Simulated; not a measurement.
# TaC35 (charge +1): field-gradient calculation (part 1 of 2)

TaC35 (defect cell, 36 atoms in the cell, total charge +1), computed with DFT, PBE, plane waves, PAW, no spin polarisation.

The structure derives from an entry of the Crystallography Open Database. Figures and captions count atoms from 1; the log counts them from 0 in places.

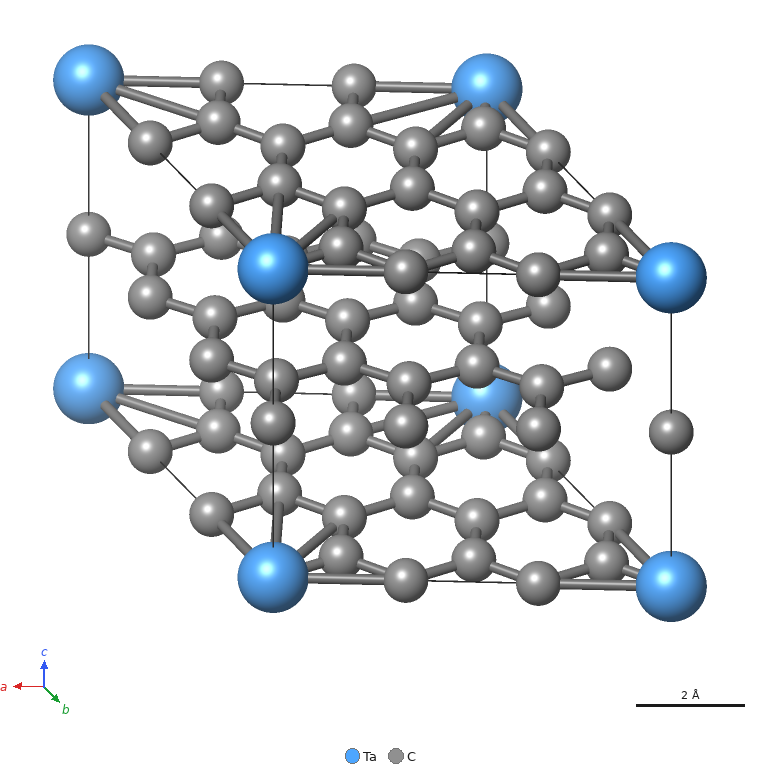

**Figure 1.** The structure as given in the input (ball-and-stick view of the cell of the calculation, seen at an oblique angle).

**Key numbers**

```tsv
quantity	value
outcome	converged
electrons treated	152
free energy	−18687.3775 eV
Fermi energy	7.620 eV
pressure	37.44 GPa
field gradient V_zz (10²¹ V/m²)	Ta −20.36, C 4.15, C 4.15, C 4.15, C 4.15, C 3.91, C 4.15, C 2.99 (the first 8 of 36 sites)
largest force (length of the vector)	41.147 eV/Å
hardware	1 thread of Intel Xeon (Granite Rapids), 192 GiB of memory available, shared host
wall time	36 s
peak memory	0.7 GiB
```

**Remarks**

Settings noted for this run: scf.occupations.width = null, scf.occupations.method = "tetrahedron". The program warns: the field gradients leave out spin–orbit coupling; forces and stress from tetrahedron occupations may miss the slope of the energy. Spin–orbit coupling is left out, which matters for Ta.

**Input**
```yaml
crystal:
  lattice:
    - [7.41, 0.0, 0.0]
    - [-3.705, 6.4172482419, 0.0]
    - [0.0, 0.0, 6.79]
  atoms:
    - { symbol: Ta, position: [0.0, 0.0, 0.0] }
    - { symbol: C, position: [0.0, 0.3333333333, 0.0] }
    - { symbol: C, position: [0.0, 0.6666666667, 0.0] }
    - { symbol: C, position: [0.3333333333, 0.0, 0.0] }
    - { symbol: C, position: [0.3333333333, 0.3333333333, 0.0] }
    - { symbol: C, position: [0.3333333333, 0.6666666667, 0.0] }
    - { symbol: C, position: [0.6666666667, 0.0, 0.0] }
    - { symbol: C, position: [0.6666666667, 0.3333333333, 0.0] }
    - { symbol: C, position: [0.6666666667, 0.6666666667, 0.0] }
    - { symbol: C, position: [0.0, 0.0, 0.5] }
    - { symbol: C, position: [0.0, 0.3333333333, 0.5] }
    - { symbol: C, position: [0.0, 0.6666666667, 0.5] }
    - { symbol: C, position: [0.3333333333, 0.0, 0.5] }
    - { symbol: C, position: [0.3333333333, 0.3333333333, 0.5] }
    - { symbol: C, position: [0.3333333333, 0.6666666667, 0.5] }
    - { symbol: C, position: [0.6666666667, 0.0, 0.5] }
    - { symbol: C, position: [0.6666666667, 0.3333333333, 0.5] }
    - { symbol: C, position: [0.6666666667, 0.6666666667, 0.5] }
    - { symbol: C, position: [0.1111111111, 0.2222222222, 0.005] }
    - { symbol: C, position: [0.1111111111, 0.5555555556, 0.005] }
    - { symbol: C, position: [0.1111111111, 0.8888888889, 0.005] }
    - { symbol: C, position: [0.4444444444, 0.2222222222, 0.005] }
    - { symbol: C, position: [0.4444444444, 0.5555555556, 0.005] }
    - { symbol: C, position: [0.4444444444, 0.8888888889, 0.005] }
    - { symbol: C, position: [0.7777777778, 0.2222222222, 0.005] }
    - { symbol: C, position: [0.7777777778, 0.5555555556, 0.005] }
    - { symbol: C, position: [0.7777777778, 0.8888888889, 0.005] }
    - { symbol: C, position: [0.2222222222, 0.1111111111, 0.505] }
    - { symbol: C, position: [0.2222222222, 0.4444444444, 0.505] }
    - { symbol: C, position: [0.2222222222, 0.7777777778, 0.505] }
    - { symbol: C, position: [0.5555555556, 0.1111111111, 0.505] }
    - { symbol: C, position: [0.5555555556, 0.4444444444, 0.505] }
    - { symbol: C, position: [0.5555555556, 0.7777777778, 0.505] }
    - { symbol: C, position: [0.8888888889, 0.1111111111, 0.505] }
    - { symbol: C, position: [0.8888888889, 0.4444444444, 0.505] }
    - { symbol: C, position: [0.8888888889, 0.7777777778, 0.505] }
total_charge: 1
kpoints:
  mp_grid: { grid: [3, 3, 3] }
scf:
  occupations: { method: tetrahedron }
hamiltonian:
  xc: pbe
  pseudopotentials: { kind: paw }
output:
  forces: true
  stress: true
  populations: true
  efg: { quadrupole_moments_barn: { Ta: 3.17 }, contact_densities: true }
```

Run as:
```bash
dft run input.yaml --threads 1 --pin off --max-ram 2560MiB --backend cpu --events-out ev --progress --plain --runs-dir out
```

**The program's output**
```
Warning: output.forces, output.stress, relax.cell or npt_langevin: where a Kohn–Sham band that disperses or a degenerate level is filled in part under the method tetrahedron, the forces or the stress that this run publishes need not agree with its energy (scf.occupations.method in the input reference, under Limitations); prefer a smearing scheme for the forces or the stress
band count auto-derived: 114 (N_el = 152.0; filled up to band 76; 112 by the electrons, moments and atoms)
Ta: output.efg is read without spin–orbit coupling, which moves field gradients at and beside such atoms by some per cent and up to a factor of two; PAW files take it under magnetization.noncollinear and magnetization.spin_orbit
Engine: dft, x86_64-unknown-linux-gnu
Pseudopotentials: kind: paw
Pseudopotential: Ta, paw, valence charge 13, recommended cutoff 420 eV (normal), Ta.paw
Pseudopotential: C, paw, valence charge 4, recommended cutoff 420 eV (normal), C.paw
Functional definition: PBE
  parameter kappa = 0.804
  parameter beta = 0.06672455060314922
  exchange = pbe_x(kappa = kappa, mu = beta*pi^2/3)
  correlation = pbe_c(beta = beta)
Crystal: 36 atoms, lattice volume = 322.877 Å³
Basis set: ecut = 420 eV, 6299 PW (Γ), exchange–correlation on 100×100×96 points (8 copies of the dense FFT grid, shifted against one another)
Bands: 114, of which v1, the nominal top of the filled ones, is band 76 counted from 1 (75 counted from 0)
Symmetry: 6 space group operations
Space group: P3m1 (ITA 156), of the structure as read, at distance tolerance 6.9e-5 Å
k-points: 7 of 27 (time reversal used)
Non-local potential: Ta, projectors of the file, l = 0: 3, l = 1: 2, l = 2: 2, l = 3: 1
Non-local potential: C, projectors of the file, l = 0: 2, l = 1: 2, l = 2: 1
PAW form: soft (Blöchl's): semilocal exchange-correlation on the pseudo side does not see the compensation charge
PAW one-centre angular grid: Ta, 590 points (default); XC on 64 Gauss nodes
PAW one-centre angular grid: C, 110 points (default); XC on 64 Gauss nodes
Initial density: superposition of atomic densities (neutral atoms scaled as one to the charged cell's electrons: chi_scale 0, normalization atom), corrected by the library's trained network
Initial wavefunctions: pseudopotential atomic-orbital guess
Functional: x = pbe(κ = 0.804, μ = 0.2195149727645171), c = pbe(β = 0.06672455060314922)
SCF iter   1: F=—  HF=-18688.066185 eV  |F-HF|=—  |Δ(HF+E_count)|=         —  Δρ=2.26e-2  dr2=2.16e0  ethr=1.77e-3  ⟨swp⟩=6.1  Hψ=3606  notcnv=0  defer=169
preconditioner: auto → Kerker (q_TF=auto, 2.406 Å⁻¹)  [metal: no gap  n_scr=70 (ndim 8)  ℏωp=24.8 eV  f_vac=0.010]
SCF iter   2: F=—  HF=-18687.610923 eV  |F-HF|=—  |Δ(HF+E_count)|=   4.55e-1  Δρ=1.22e-2  dr2=7.61e-1  ethr=1.42e-3  ⟨swp⟩=2.1  Hψ=1025  notcnv=0  defer=185
SCF iter   3: F=—  HF=-18687.395148 eV  |F-HF|=—  |Δ(HF+E_count)|=   2.16e-1  Δρ=4.22e-3  dr2=1.19e-1  ethr=5.01e-4  ⟨swp⟩=3.0  Hψ=1191  notcnv=0  defer=205
SCF iter   4: F=—  HF=-18687.382527 eV  |F-HF|=—  |Δ(HF+E_count)|=   1.26e-2  Δρ=2.86e-3  dr2=4.08e-2  ethr=7.85e-5  ⟨swp⟩=2.7  Hψ=1409  notcnv=0  defer=206
SCF iter   5: F=—  HF=-18687.378084 eV  |F-HF|=—  |Δ(HF+E_count)|=   4.44e-3  Δρ=1.36e-3  dr2=1.10e-2  ethr=2.68e-5  ⟨swp⟩=2.0  Hψ=1083  notcnv=0  defer=206
SCF iter   6: F=—  HF=-18687.377444 eV  |F-HF|=—  |Δ(HF+E_count)|=   6.40e-4  Δρ=4.81e-4  dr2=2.43e-3  ethr=7.24e-6  ⟨swp⟩=2.0  Hψ=1094  notcnv=0  defer=206
SCF iter   7: F=—  HF=-18687.377428 eV  |F-HF|=—  |Δ(HF+E_count)|=   1.60e-5  Δρ=7.93e-4  dr2=2.04e-3  ethr=1.60e-6  ⟨swp⟩=2.0  Hψ=1053  notcnv=0  defer=206
SCF iter   8: F=—  HF=-18687.377656 eV  |F-HF|=—  |Δ(HF+E_count)|=   2.28e-4  Δρ=5.49e-4  dr2=1.06e-3  ethr=1.34e-6  ⟨swp⟩=2.0  Hψ=1089  notcnv=0  defer=206
SCF iter   9: F=—  HF=-18687.377566 eV  |F-HF|=—  |Δ(HF+E_count)|=   9.02e-5  Δρ=4.28e-4  dr2=6.01e-4  ethr=6.94e-7  ⟨swp⟩=2.0  Hψ=616  notcnv=0  defer=206
SCF iter  10: F=—  HF=-18687.377475 eV  |F-HF|=—  |Δ(HF+E_count)|=   9.10e-5  Δρ=2.48e-4  dr2=2.07e-4  ethr=3.96e-7  ⟨swp⟩=2.0  Hψ=698  notcnv=0  defer=206
SCF iter  11: F=—  HF=-18687.377398 eV  |F-HF|=—  |Δ(HF+E_count)|=   7.73e-5  Δρ=9.34e-5  dr2=2.97e-5  ethr=1.36e-7  ⟨swp⟩=2.0  Hψ=1029  notcnv=0  defer=206
SCF iter  12: F=—  HF=-18687.377520 eV  |F-HF|=—  |Δ(HF+E_count)|=   1.22e-4  Δρ=2.58e-5  dr2=2.81e-6  ethr=1.95e-8  ⟨swp⟩=2.0  Hψ=1144  notcnv=0  defer=206
SCF iter  13: F=—  HF=-18687.377525 eV  |F-HF|=—  |Δ(HF+E_count)|=   5.50e-6  Δρ=7.35e-4  dr2=1.59e-3  ethr=1.85e-9  ⟨swp⟩=2.7  Hψ=1184  notcnv=0  defer=206
SCF iter  14: F=—  HF=-18687.377523 eV  |F-HF|=—  |Δ(HF+E_count)|=   1.73e-6  Δρ=7.53e-5  dr2=1.69e-5  ethr=1.85e-9  ⟨swp⟩=3.0  Hψ=1221  notcnv=0  defer=206
SCF iter  15: F=—  HF=-18687.377525 eV  |F-HF|=—  |Δ(HF+E_count)|=   2.09e-6  Δρ=9.26e-5  dr2=2.52e-5  ethr=1.85e-9  ⟨swp⟩=2.0  Hψ=1004  notcnv=0  defer=206
SCF iter  16: F=—  HF=-18687.377524 eV  |F-HF|=—  |Δ(HF+E_count)|=   1.79e-6  Δρ=7.88e-5  dr2=1.81e-5  ethr=1.85e-9  ⟨swp⟩=2.0  Hψ=867  notcnv=0  defer=206
SCF iter  17: F=—  HF=-18687.377521 eV  |F-HF|=—  |Δ(HF+E_count)|=   2.65e-6  Δρ=5.10e-5  dr2=7.72e-6  ethr=1.85e-9  ⟨swp⟩=2.0  Hψ=1113  notcnv=0  defer=206
SCF iter  18: F=—  HF=-18687.377521 eV  |F-HF|=—  |Δ(HF+E_count)|=   3.22e-7  Δρ=5.51e-5  dr2=8.98e-6  ethr=1.85e-9  ⟨swp⟩=1.0  Hψ=592  notcnv=0  defer=206
SCF iter  19: F=—  HF=-18687.377521 eV  |F-HF|=—  |Δ(HF+E_count)|=   5.58e-7  Δρ=4.76e-5  dr2=6.67e-6  ethr=1.85e-9  ⟨swp⟩=1.0  Hψ=592  notcnv=0  defer=206
SCF iter  20: F=—  HF=-18687.377520 eV  |F-HF|=—  |Δ(HF+E_count)|=   1.08e-6  Δρ=2.86e-5  dr2=2.46e-6  ethr=1.85e-9  ⟨swp⟩=2.0  Hψ=981  notcnv=0  defer=206
SCF iter  21: F=—  HF=-18687.377519 eV  |F-HF|=—  |Δ(HF+E_count)|=   3.81e-7  Δρ=1.75e-5  dr2=9.26e-7  ethr=1.62e-9  ⟨swp⟩=2.0  Hψ=639  notcnv=0  defer=206
SCF iter  22: F=—  HF=-18687.377511 eV  |F-HF|=—  |Δ(HF+E_count)|=   8.00e-6  Δρ=7.22e-4  dr2=1.54e-3  ethr=6.09e-10  ⟨swp⟩=2.0  Hψ=1148  notcnv=0  defer=206  recentre
SCF iter  23: F=—  HF=-18687.377519 eV  |F-HF|=—  |Δ(HF+E_count)|=   7.82e-6  Δρ=8.21e-6  dr2=2.13e-7  ethr=6.09e-10  ⟨swp⟩=2.0  Hψ=853  notcnv=0  defer=206
SCF iter  24: F=—  HF=-18687.377519 eV  |F-HF|=—  |Δ(HF+E_count)|=   8.59e-9  Δρ=8.88e-6  dr2=2.43e-7  ethr=1.40e-10  ⟨swp⟩=1.0  Hψ=592  notcnv=0  defer=206
SCF iter  25: F=-18687.377519 eV  HF=-18687.377519 eV  |F-HF|=5.74e-8  |Δ(HF+E_count)|=   3.94e-8  Δρ=5.17e-6  dr2=8.47e-8  ethr=6.58e-11  ⟨swp⟩=14.1  Hψ=5105  notcnv=0
SCF 1 converged in 25 iterations: F = -18687.377519 eV  dr2 = 8.47e-8
  greatest PAW one-centre occupation: 1.000 electrons in one spin orbital (limit 2), on the Ta atom at site 0 (counted from 0), in its partial waves of l = 1
SCF converged after 25 iterations
Stability not checked: this state was not tested for a lower state beside it, because cold or Methfessel-Paxton smearing, or corrected tetrahedra, fill the levels in a way that the test cannot read (fill_not_monotonic; see scf.lower_state_search)
Free energy (F): -18687.377519 eV
Harris-Foulkes:  -18687.377519 eV  (|F-HF|=5.74e-8)
Internal energy: -18687.377519 eV  (E = F + TS)
E sigma→0 (E₀):  -18687.377519 eV
Fermi energy:    7.620281 eV
--- Per-component energies (eV) ---
  E_band       = -440.293295
  E_kinetic    = 3609.846988
  E_local      = -6946.779232  (includes V_loc(G=0)·N_el)
  E_nonlocal   = 1007.028344
  E_hartree    = 2275.549544
  E_xc         = -1904.587598
  E_vxc        = -2291.549662  (∫ρ·V_xc dr)
  E_paw        = -11889.950362  (= ΣΔE_a)
  E_vpaw       = -369.938276  (= ΣTr[D̂ρ^β])
  E_aug_tail   = 0.000416  (compensation charges beyond the density's cutoff)
  E_ewald      = -4838.485620
  E_smearing   = -0.000000  (= −TS)
  E_closure    = -0.000000  (closes the sum)
  E_deformation_potential = 14.785245  (in the stress; not in F)
  Σ components = -18687.377519   (vs F -18687.377519, Δ=0.00e0)
--- Forces (eV/Å), atoms counted from 1 ---
  atom   1  Ta     0.00000000     0.00000000    -4.40180365
  atom   2  C     -1.14689965     1.68603566     0.57744391
  atom   3  C      0.88669988    -1.83626206     0.57744391
  atom   4  C      2.03359953     0.15022641     0.57744391
  atom   5  C      1.14689965     1.68603566     0.57744391
  atom   6  C      0.00000000    -0.00000000     0.59665405
  atom   7  C     -2.03359953     0.15022641     0.57744391
  atom   8  C      0.00000000    -0.00000000     0.52834600
  atom   9  C     -0.88669988    -1.83626206     0.57744391
  atom  10  C      0.00000000     0.00000000     0.53734548
  atom  11  C     -0.02909294     0.02928410     0.57333019
  atom  12  C      0.01081431    -0.03983728     0.57333019
  atom  13  C      0.03990725     0.01055318     0.57333019
  atom  14  C      0.02909294     0.02928410     0.57333019
  atom  15  C      0.00000000     0.00000000     0.56957631
  atom  16  C     -0.03990725     0.01055318     0.57333019
  atom  17  C      0.00000000     0.00000000     0.56594649
  atom  18  C     -0.01081431    -0.03983728     0.57333019
  atom  19  C      0.00000000    41.12837241     1.22576741
  atom  20  C     -0.52817205    -0.30494028    -0.75817667
  atom  21  C     35.61821532   -20.56418620     1.22576741
  atom  22  C      0.58711384     0.33897034    -0.55532722
  atom  23  C      0.52817205    -0.30494028    -0.75817667
  atom  24  C      0.00000000     0.60988055    -0.75817667
  atom  25  C     -0.58711384     0.33897034    -0.55532722
  atom  26  C      0.00000000    -0.67794067    -0.55532722
  atom  27  C    -35.61821532   -20.56418620     1.22576741
  atom  28  C      0.32382004     0.18695759    -0.53079533
  atom  29  C      0.00000000     0.05957109    -0.57835162
  atom  30  C      0.05159008    -0.02978555    -0.57835162
  atom  31  C      0.00000000     0.12365562    -0.57002642
  atom  32  C      0.10708891    -0.06182781    -0.57002642
  atom  33  C     -0.05159008    -0.02978555    -0.57835162
  atom  34  C     -0.32382004     0.18695759    -0.53079533
  atom  35  C     -0.10708891    -0.06182781    -0.57002642
  atom  36  C      0.00000000    -0.37391517    -0.53079533
  max |Σ_I F_I| component: 2.03e-5 eV/Å
--- Stress (GPa, compression-positive) ---
       54.811845       0.000000       0.000000
        0.000000      54.811845      -0.000000
        0.000000      -0.000000       2.707268
  P = ⅓ Tr σ = 37.4437 GPa (374.437 kbar)
```
